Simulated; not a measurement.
Run report: Na3PS4, molecular dynamics (part 2 of 2)

Na3PS4 (I-43m, 16 atoms in the cell); DFT PBEsol, scalar-relativistic, plane waves, PAW, no spin polarisation; cutoff 420 eV, 2×2×2 k-mesh, Fermi–Dirac smearing of 0.02 eV. The structure derives from a Materials Project entry. Some settings of this run were made unusual or wrong on purpose.

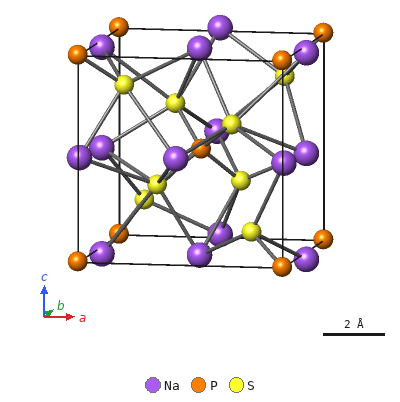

**Figure 1.** The geometry at step 15 of the log (ball-and-stick view of the cell of the calculation, seen slightly off an axis).

Trajectory as extended XYZ (Å, eV, eV/Å), 13 of the 31 frames kept, from step=0 to step=30:
```
16
Lattice="6.9467 0.0000 0.0000 0.0000 6.9467 0.0000 0.0000 0.0000 6.9467" Properties=species:S:1:pos:R:3:forces:R:3 step=0 time_fs=0.0 energy=-17428.80822 temperature=200.0 pressure_GPa=0.39
Na    3.4733    0.0000    0.0000    0.0000   0.0000   0.0000
Na    0.0000    3.4733    3.4733    0.0000   0.0000   0.0000
Na    0.0000    0.0000    3.4733    0.0000   0.0000   0.0000
Na    3.4733    3.4733    0.0000    0.0000   0.0000   0.0000
Na    0.0000    3.4733    0.0000    0.0000   0.0000   0.0000
Na    3.4733    0.0000    3.4733    0.0000   0.0000   0.0000
P     0.0000    0.0000    0.0000    0.0000   0.0000   0.0000
P     3.4733    3.4733    3.4733    0.0000   0.0000   0.0000
S     5.7599    1.1867    1.1867   -0.1067   0.1067   0.1067
S     2.2866    4.6601    4.6601   -0.1067   0.1067   0.1067
S     2.2866    2.2866    2.2866   -0.1067  -0.1067  -0.1067
S     5.7599    5.7599    5.7599   -0.1067  -0.1067  -0.1067
S     1.1867    1.1867    5.7599    0.1067   0.1067  -0.1067
S     4.6601    4.6601    2.2866    0.1067   0.1067  -0.1067
S     1.1867    5.7599    1.1867    0.1067  -0.1067   0.1067
S     4.6601    2.2866    4.6601    0.1067  -0.1067   0.1067
16
Lattice="6.9467 0.0000 0.0000 0.0000 6.9467 0.0000 0.0000 0.0000 6.9467" Properties=species:S:1:pos:R:3:forces:R:3 step=2 time_fs=24.0 energy=-17428.58783 temperature=102.2 pressure_GPa=0.09
Na    3.4383   -0.0945   -0.0259    0.1396   0.1392   0.0576
Na    0.0172    3.5325    3.4614    0.0062   0.0132  -0.0270
Na   -0.0776    0.0610    3.5498    0.0865   0.0181  -0.2278
Na    3.5285    3.5037    0.0473   -0.2105  -0.1865  -0.3299
Na   -0.0399    3.5295    0.0194    0.1169  -0.0673  -0.0701
Na    3.4038   -0.1060    3.5180    0.1195   0.3326  -0.1615
P     0.0227    0.0101    0.0024   -0.2376   0.0624   0.0839
P     3.5072    3.4104    3.4555   -0.7464   0.7701   0.5887
S     5.7995    1.2232    1.1963   -0.1292  -0.1047  -0.0888
S     2.2457    4.7487    4.6151    0.6877  -1.0814  -0.0537
S     2.2829    2.2528    2.3225   -0.2051  -0.3311  -0.1745
S     5.7303    5.7963    5.7403    0.1161  -0.1051   0.2293
S     1.2289    1.1539    5.7603    0.0671   0.3431  -0.1978
S     4.6085    4.6062    2.2176    0.5445   0.3744   0.0741
S     1.2146    5.7959    1.2023   -0.1650  -0.2978   0.1736
S     4.7289    2.2564    4.6396   -0.1902   0.1208   0.1240
16
Lattice="6.9467 0.0000 0.0000 0.0000 6.9467 0.0000 0.0000 0.0000 6.9467" Properties=species:S:1:pos:R:3:forces:R:3 step=5 time_fs=60.0 energy=-17428.67519 temperature=135.5 pressure_GPa=-0.15
Na    3.4431   -0.1635   -0.0261    0.0913   0.1702   0.1228
Na    0.0319    3.6153    3.4236   -0.0812  -0.0284   0.0064
Na   -0.1570    0.1678    3.5608    0.0666  -0.0006  -0.1417
Na    3.5204    3.4523   -0.0073   -0.1379  -0.2200  -0.0918
Na   -0.0511    3.5729    0.0235    0.0805  -0.1474  -0.0960
Na    3.3596   -0.1026    3.5045    0.1270   0.1755  -0.0689
P     0.0394    0.0554    0.0235   -0.0217  -0.3618  -0.2860
P     3.4647    3.4060    3.4424    0.5573   0.1389   0.0670
S     5.8094    1.2528    1.1857   -0.1875   0.1119  -0.0038
S     2.3083    4.6431    4.6177   -0.0397  -0.1091   0.2872
S     2.2530    2.1662    2.3636   -0.0271   0.1474  -0.2996
S     5.7316    5.8121    5.7718    0.3746   0.0515   0.1499
S     1.2771    1.1699    5.7342   -0.2203  -0.0221   0.2711
S     4.6430    4.6091    2.1942   -0.2132  -0.0569   0.2472
S     1.1890    5.7757    1.2495   -0.1667   0.0879  -0.0825
S     4.7412    2.2816    4.6349   -0.2020   0.0630  -0.0813
16
Lattice="6.9467 0.0000 0.0000 0.0000 6.9467 0.0000 0.0000 0.0000 6.9467" Properties=species:S:1:pos:R:3:forces:R:3 step=8 time_fs=96.0 energy=-17428.64156 temperature=124.9 pressure_GPa=0.47
Na    3.4934   -0.1453    0.0369   -0.0329   0.0094   0.0666
Na    0.0213    3.6805    3.3872    0.0436  -0.0388   0.0395
Na   -0.1927    0.2783    3.4955    0.1167  -0.0293   0.0767
Na    3.4345    3.2801   -0.0991    0.0601  -0.1235   0.3968
Na   -0.0127    3.5355   -0.0188    0.0419  -0.1209  -0.0418
Na    3.3788   -0.0054    3.4542   -0.0150  -0.1972   0.1403
P     0.0375    0.0409    0.0202    0.0830   0.4359   0.3752
P     3.4982    3.4218    3.4411   -0.0399  -0.6000  -0.4384
S     5.7670    1.2897    1.1454   -0.0466  -0.0993  -0.1116
S     2.3603    4.5004    4.7126   -0.5756   0.8945   0.1159
S     2.2345    2.1559    2.3175    0.4300   0.7260   0.0693
S     5.8196    5.8073    5.8161   -0.4435  -0.4117  -0.6858
S     1.2651    1.1938    5.7773    0.0325  -0.0987   0.0844
S     4.6499    4.6401    2.2300   -0.3222  -0.0233  -0.0792
S     1.1140    5.7672    1.2821    0.2861   0.0506   0.1185
S     4.7294    2.2965    4.6351    0.3818  -0.3736  -0.1265
16
Lattice="6.9467 0.0000 0.0000 0.0000 6.9467 0.0000 0.0000 0.0000 6.9467" Properties=species:S:1:pos:R:3:forces:R:3 step=10 time_fs=120.0 energy=-17428.67983 temperature=147.0 pressure_GPa=-0.70
Na    3.5225   -0.1310    0.0950   -0.0843  -0.2285  -0.0719
Na    0.0247    3.7189    3.3798   -0.0230   0.0755   0.0246
Na   -0.1842    0.3383    3.4707    0.1232  -0.1143   0.1267
Na    3.3877    3.1340   -0.0719    0.2158   0.1479   0.0717
Na    0.0274    3.4789   -0.0674   -0.0162   0.1517  -0.0330
Na    3.3901    0.0032    3.4623   -0.0766  -0.1874   0.1497
P     0.0111    0.0531    0.0610    0.1483  -0.6688  -0.6730
P     3.4882    3.4013    3.4598    0.4137   0.4122   0.1241
S     5.7260    1.3045    1.1015   -0.1941   0.0267   0.2297
S     2.3219    4.5327    4.7661    0.2226  -0.0247  -0.4059
S     2.2670    2.2465    2.2534    0.0068  -0.0011   0.3452
S     5.8275    5.7557    5.7466    0.1779   0.4131   0.2584
S     1.2713    1.2080    5.8213   -0.0294  -0.2454   0.1180
S     4.6114    4.6720    2.2122   -0.3399  -0.3803   0.3552
S     1.1148    5.7787    1.3282   -0.0538   0.2810  -0.1206
S     4.8023    2.2193    4.6200   -0.4912   0.3425  -0.4988
16
Lattice="6.9467 0.0000 0.0000 0.0000 6.9467 0.0000 0.0000 0.0000 6.9467" Properties=species:S:1:pos:R:3:forces:R:3 step=12 time_fs=144.0 energy=-17428.55667 temperature=95.0 pressure_GPa=0.08
Na    3.5314   -0.1678    0.1386   -0.1381  -0.2915  -0.1023
Na    0.0244    3.7722    3.3761    0.0299   0.0672  -0.0688
Na   -0.1459    0.3745    3.4723    0.1359  -0.0395  -0.0145
Na    3.3927    3.0205   -0.0267    0.2876   0.2921  -0.2777
Na    0.0639    3.4533   -0.1214   -0.0211   0.1677   0.0666
Na    3.3831   -0.0298    3.5042   -0.1421  -0.0270   0.0635
P     0.0009   -0.0118    0.0191   -0.1356   0.6397   0.5068
P     3.5475    3.4139    3.4729   -1.2502   0.4349   0.5004
S     5.6656    1.3084    1.0824    0.3710  -0.5927  -0.2332
S     2.2972    4.5871    4.7804    0.7724  -0.5674  -0.3834
S     2.2986    2.3394    2.2489   -0.4518  -0.5971   0.4986
S     5.8528    5.7566    5.7039   -0.1594  -0.0433   0.0044
S     1.2765    1.1825    5.8779    0.1700  -0.1066  -0.3369
S     4.5296    4.6583    2.2415    0.7791   0.5963  -0.3385
S     1.1101    5.8290    1.3563   -0.1656  -0.1285  -0.1266
S     4.8059    2.1920    4.5324   -0.0820   0.1957   0.2415
16
Lattice="6.9467 0.0000 0.0000 0.0000 6.9467 0.0000 0.0000 0.0000 6.9467" Properties=species:S:1:pos:R:3:forces:R:3 step=15 time_fs=180.0 energy=-17428.74016 temperature=180.3 pressure_GPa=0.47
Na    3.4899   -0.3499    0.1635   -0.0416  -0.2282  -0.1295
Na    0.0209    3.8789    3.3409   -0.0284   0.0557   0.0811
Na   -0.0437    0.4182    3.4732   -0.0963   0.0279   0.0640
Na    3.5213    2.9657   -0.0480    0.0460   0.1378   0.0174
Na    0.1033    3.4810   -0.1682    0.0073   0.0428   0.0455
Na    3.3268   -0.0720    3.5885    0.0491   0.1678   0.0437
P    -0.0268    0.0296    0.0363    0.5487  -0.8833  -0.9726
P     3.4677    3.4804    3.4587    0.3868   0.2899   0.3209
S     5.6445    1.1988    1.0274   -0.4836   0.7728   0.5944
S     2.3727    4.6031    4.8109   -0.0145  -0.1225  -0.0299
S     2.2091    2.3162    2.3756   -0.3353  -0.2713  -0.4237
S     5.8581    5.7558    5.6545    0.1211   0.2420   0.3321
S     1.3334    1.1160    5.8649   -0.0239   0.1507  -0.0411
S     4.5694    4.7492    2.2434   -0.2101  -0.2550  -0.0432
S     1.0664    5.8483    1.3685   -0.0117  -0.2524   0.0050
S     4.7655    2.2342    4.4707    0.0864   0.1252   0.1358
16
Lattice="6.9467 0.0000 0.0000 0.0000 6.9467 0.0000 0.0000 0.0000 6.9467" Properties=species:S:1:pos:R:3:forces:R:3 step=18 time_fs=216.0 energy=-17428.63927 temperature=130.3 pressure_GPa=-0.43
Na    3.4319   -0.6276    0.1339    0.1166   0.2043  -0.0184
Na    0.0075    3.9981    3.3351   -0.0473  -0.0888   0.1360
Na    0.0091    0.4842    3.4829   -0.2537   0.0549  -0.0765
Na    3.6809    2.9766   -0.0606   -0.1489  -0.0838   0.2171
Na    0.1453    3.5152   -0.1746    0.0416  -0.1788   0.0803
Na    3.2924   -0.0232    3.6808    0.1730   0.1575  -0.0968
P     0.0180   -0.0084   -0.0452   -0.4161   0.4732   0.6585
P     3.4374    3.5162    3.4513    0.0994  -0.3805  -0.1222
S     5.6129    1.2003    1.0501    0.7082  -0.2423  -0.4270
S     2.4159    4.6125    4.8697   -0.2817   0.0188  -0.1678
S     2.0735    2.2641    2.4365    0.7067   0.7524  -0.0811
S     5.8579    5.7714    5.6456   -0.0584  -0.1300  -0.2388
S     1.3949    1.0921    5.8154   -0.2193  -0.0129   0.2957
S     4.5631    4.7865    2.2199   -0.6728  -0.4953   0.1764
S     1.0146    5.7748    1.3569    0.0648   0.0705  -0.2488
S     4.7656    2.3211    4.4736    0.1881  -0.1193  -0.0866
16
Lattice="6.9467 0.0000 0.0000 0.0000 6.9467 0.0000 0.0000 0.0000 6.9467" Properties=species:S:1:pos:R:3:forces:R:3 step=20 time_fs=240.0 energy=-17428.66392 temperature=145.3 pressure_GPa=1.06
Na    3.4212   -0.7698    0.1000    0.0649   0.3172  -0.0581
Na   -0.0095    4.0588    3.3735   -0.1030   0.0010   0.0826
Na   -0.0239    0.5429    3.4744   -0.0952  -0.0305  -0.0108
Na    3.7453    2.9683   -0.0153   -0.2114  -0.1133   0.0720
Na    0.1882    3.4939   -0.1594    0.0477  -0.0712  -0.0392
Na    3.3141    0.0541    3.7227    0.1189  -0.0462  -0.0783
P    -0.0112    0.0191   -0.0050    0.7127  -1.1134  -1.1971
P     3.4072    3.4854    3.4831    0.6400   0.3203   0.0984
S     5.7059    1.1827    1.0063   -0.7895   0.9405   0.7054
S     2.4062    4.6068    4.8589   -0.3991   0.1107   0.2533
S     2.1055    2.3560    2.4391   -0.2586  -0.4354  -0.4863
S     5.8470    5.7658    5.6069    0.1463   0.2687   0.2328
S     1.3957    1.0854    5.8353   -0.1925   0.0181   0.2782
S     4.4452    4.7258    2.2134    0.1103   0.0366  -0.0761
S     0.9885    5.7333    1.3047    0.1384   0.0737   0.1450
S     4.8131    2.3522    4.4631    0.0701  -0.2767   0.0782
16
Lattice="6.9467 0.0000 0.0000 0.0000 6.9467 0.0000 0.0000 0.0000 6.9467" Properties=species:S:1:pos:R:3:forces:R:3 step=22 time_fs=264.0 energy=-17428.52019 temperature=78.5 pressure_GPa=0.75
Na    3.4274   -0.8333    0.0562    0.0116   0.4369   0.0369
Na   -0.0486    4.1153    3.4277   -0.0044  -0.0625  -0.1378
Na   -0.0790    0.5976    3.4577    0.1507  -0.0250  -0.1182
Na    3.7602    2.9302    0.0486   -0.2190  -0.1703  -0.0596
Na    0.2406    3.4514   -0.1484   -0.0146  -0.0582   0.0396
Na    3.3624    0.1233    3.7423   -0.0580  -0.1761  -0.1686
P     0.0212   -0.0671   -0.0863   -0.4902   1.0220   1.3132
P     3.4554    3.4693    3.5166   -0.9894   0.2506   0.0347
S     5.7252    1.2632    1.0311    0.3359  -0.6773  -0.4549
S     2.3320    4.6221    4.8931    0.5048  -0.5210  -0.3037
S     2.1149    2.3955    2.3801    0.0080  -0.4271   0.3196
S     5.8496    5.7880    5.5880   -0.3906  -0.3599  -0.4161
S     1.3757    1.0848    5.8886    0.4183   0.1525  -0.5075
S     4.3533    4.6862    2.1874    0.8555   0.6571  -0.0135
S     0.9863    5.7000    1.2732    0.0592  -0.0576   0.1413
S     4.8723    2.3413    4.4691   -0.1777   0.0161   0.2949
16
Lattice="6.9467 0.0000 0.0000 0.0000 6.9467 0.0000 0.0000 0.0000 6.9467" Properties=species:S:1:pos:R:3:forces:R:3 step=25 time_fs=300.0 energy=-17428.62385 temperature=124.3 pressure_GPa=0.24
Na    3.4389   -0.7471    0.0041   -0.0369   0.1471   0.0563
Na   -0.1140    4.1712    3.4517    0.1066  -0.0959  -0.0395
Na   -0.0932    0.6578    3.4065    0.1670  -0.1099   0.2175
Na    3.6915    2.8139    0.1131   -0.1425   0.0948  -0.1853
Na    0.3028    3.3813   -0.1243   -0.1053   0.1567  -0.0822
Na    3.4141    0.1426    3.7037   -0.0717  -0.2633  -0.0225
P    -0.0125   -0.0186   -0.0166    0.7969  -0.8469  -1.2585
P     3.3972    3.4967    3.4932    0.4902   0.0248   0.3427
S     5.7809    1.2501    0.9988   -0.7288   0.3980   0.5169
S     2.3200    4.5384    4.9015    0.0632   0.0664  -0.1690
S     2.1286    2.3326    2.3876   -0.0174  -0.1412  -0.0036
S     5.8105    5.7962    5.5374    0.3346   0.4643   0.6449
S     1.4215    1.0846    5.8598   -0.2569  -0.3346   0.1189
S     4.4152    4.7558    2.2093   -0.0215  -0.0789   0.1605
S     0.9916    5.6565    1.2640   -0.1240   0.3249   0.0211
S     4.8464    2.3682    4.5283   -0.4534   0.1937  -0.3181
16
Lattice="6.9467 0.0000 0.0000 0.0000 6.9467 0.0000 0.0000 0.0000 6.9467" Properties=species:S:1:pos:R:3:forces:R:3 step=28 time_fs=336.0 energy=-17428.59647 temperature=105.9 pressure_GPa=0.96
Na    3.4414   -0.5747   -0.0001    0.1066  -0.1642   0.1987
Na   -0.1212    4.1687    3.4451    0.1431  -0.1302   0.0582
Na   -0.0277    0.6701    3.4303   -0.0903  -0.0644   0.0595
Na    3.5552    2.7377    0.0950    0.0841   0.2397  -0.1006
Na    0.3025    3.3717   -0.1215   -0.2001   0.0710  -0.0179
Na    3.4288    0.0372    3.6356   -0.0086  -0.0216   0.0551
P     0.0578   -0.0329   -0.0753   -0.8079   0.2601   0.3592
P     3.4009    3.5179    3.4829    0.4674  -0.1247  -0.2274
S     5.7287    1.2242    1.0135    0.3211  -0.0904  -0.1908
S     2.3215    4.4963    4.8732   -0.5509   0.7080   0.3139
S     2.1618    2.2469    2.4271    0.0034   0.3360  -0.2937
S     5.8168    5.8679    5.5888    0.0345  -0.2897  -0.2700
S     1.4493    1.0155    5.8029    0.1043   0.3038  -0.0268
S     4.4912    4.8256    2.2834   -0.5733  -0.4247  -0.1663
S     0.9832    5.6972    1.2673    0.3658  -0.0764   0.1976
S     4.7344    2.4084    4.5477    0.6009  -0.5324   0.0514
16
Lattice="6.9467 0.0000 0.0000 0.0000 6.9467 0.0000 0.0000 0.0000 6.9467" Properties=species:S:1:pos:R:3:forces:R:3 step=30 time_fs=360.0 energy=-17428.61391 temperature=116.8 pressure_GPa=-0.24
Na    3.4648   -0.4982    0.0501    0.0406  -0.2248   0.0463
Na   -0.0783    4.1288    3.4543   -0.0175  -0.0647  -0.0472
Na    0.0027    0.6585    3.4696   -0.0750  -0.1066  -0.0514
Na    3.4762    2.7549    0.0466    0.1387   0.2862  -0.1186
Na    0.2501    3.3893   -0.1272   -0.1286   0.1145  -0.0587
Na    3.4282   -0.0487    3.6051   -0.0889   0.2187   0.1731
P     0.0122    0.0010   -0.0344    0.7474  -0.8188  -0.9312
P     3.4166    3.5176    3.5056    0.1551  -0.2612   0.3309
S     5.7297    1.1965    0.9996   -0.4058   0.6732   0.4529
S     2.2566    4.5761    4.8695    0.3996  -0.1512  -0.2726
S     2.1897    2.2506    2.3971    0.1183   0.3309   0.0791
S     5.8081    5.8509    5.5625    0.3186   0.0714   0.3305
S     1.4802    1.0201    5.7609   -0.6527   0.0209   0.6406
S     4.4619    4.8213    2.2729   -0.1617  -0.6060  -0.0055
S     1.0324    5.7270    1.2962   -0.1096   0.1866  -0.1620
S     4.7824    2.3260    4.5738   -0.2786   0.3309  -0.4061
```

This output came from the following input.

Input:
```yaml
crystal:
  lattice:
    - [6.94666856, 0.0, 0.0]
    - [0.0, 6.94666856, 0.0]
    - [0.0, 0.0, 6.94666856]
  atoms:
    - { symbol: Na, position: [0.5, 0.0, 0.0] }
    - { symbol: Na, position: [0.0, 0.5, 0.5] }
    - { symbol: Na, position: [0.0, 0.0, 0.5] }
    - { symbol: Na, position: [0.5, 0.5, 0.0] }
    - { symbol: Na, position: [0.0, 0.5, 0.0] }
    - { symbol: Na, position: [0.5, 0.0, 0.5] }
    - { symbol: P, position: [0.0, 0.0, 0.0] }
    - { symbol: P, position: [0.5, 0.5, 0.5] }
    - { symbol: S, position: [0.829164755, 0.170835245, 0.170835245] }
    - { symbol: S, position: [0.329164755, 0.670835245, 0.670835245] }
    - { symbol: S, position: [0.329164755, 0.329164755, 0.329164755] }
    - { symbol: S, position: [0.829164755, 0.829164755, 0.829164755] }
    - { symbol: S, position: [0.170835245, 0.170835245, 0.829164755] }
    - { symbol: S, position: [0.670835245, 0.670835245, 0.329164755] }
    - { symbol: S, position: [0.170835245, 0.829164755, 0.170835245] }
    - { symbol: S, position: [0.670835245, 0.329164755, 0.670835245] }
basis:
  ecutwfc: 420
kpoints:
  mp_grid: { grid: [2, 2, 2], shift: [0.5, 0.5, 0.5] }
hamiltonian:
  xc: pbesol
scf:
  occupations: { method: fermi_dirac, width: 0.02 }
  lower_state_search: "off"
  convergence: { dr2_threshold: 1.0e-07 }
output:
  forces: true
  stress: true
md:
  timestep: 12.0
  n_steps: 30
  ensemble: nve
  temperature: 200.0
  initial_velocities: maxwell_boltzmann
  seed: 4353
```

Run as:
```bash
dft run input.yaml --threads 4 --pin off --max-ram 5120MiB --backend cpu --events-out ev --progress --plain --runs-dir out
```

What the run reported:

- outcome: finished
- mean temperature over the second half: 118 K
- trajectory: 30 steps, 360 fs
- ensemble: nve
- temperature in the input: 200.0 K
- time step: 12.0 fs
- space group of the start (tolerance 0.01 Å): I-43m (217)
- electrons treated: 112
- potential energy (free energy of the electrons) (last step): −17428.6139 eV
- Fermi energy (last step): 5.243 eV
- pressure (without the kinetic term) (last step): −0.32 GPa
- largest force (length of the vector) (last step): 1.448 eV/Å
- hardware: 4 threads of an x86-64 CPU, shared host
- wall time: 53 s (CPU time 3.2 min)
- peak memory: 0.79 GiB

What went wrong:

Some settings of this run were drawn to be unusual or wrong. It finished; results that depend on the unusual settings are not reference values. Warnings of the run: the SCF threshold is looser than advised for the printed stress. So short a trajectory is not equilibrated.
